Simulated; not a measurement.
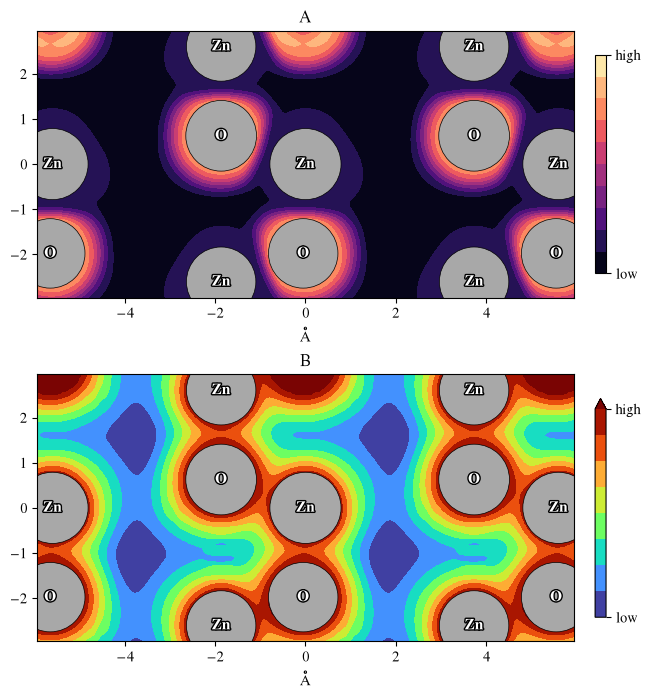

ZnO: 2 fields on the (010) plane of the conventional cell, with unlabelled colour scales. Grey discs cover the atomic cores.

Space group Cm; changed on purpose from its base cell (atom 3 (O) moved +0.050 A along Cartesian [0 1 0]); not relaxed (largest force 0.5 eV/Å).

All numbers below come from an electronic-structure code, DFT r2SCAN, scalar-relativistic, plane waves, PAW.

Question: Which field does each panel show? The fields are: electron localisation function and valence pseudo-density.

Answer: Panel A: electron localisation function. Panel B: valence pseudo-density. From the grid: Zn–O (1.92 Å): the density is about 0.66 e/Å³ at the midpoint; the ELF peaks at about 0.85 in the valence shell of O, 0.6 Å from its nucleus, and is about 0.25 at the midpoint; no localised pair shows between them. Zn–O (1.98 Å): ρ is about 0.6 e/Å³ halfway; the ELF peaks at about 0.85 in the valence shell of O, 0.6 Å from its nucleus, and is about 0.25 at the midpoint; no localised pair shows between them.

Run time: the r2SCAN single point behind this (4 atoms in its input) took 2.2 min (wall time) on one thread of Intel Xeon at 2.5 GHz (Skylake/Cascade Lake), with a peak memory of 0.68 GiB. The host was shared, and the program was a development build.
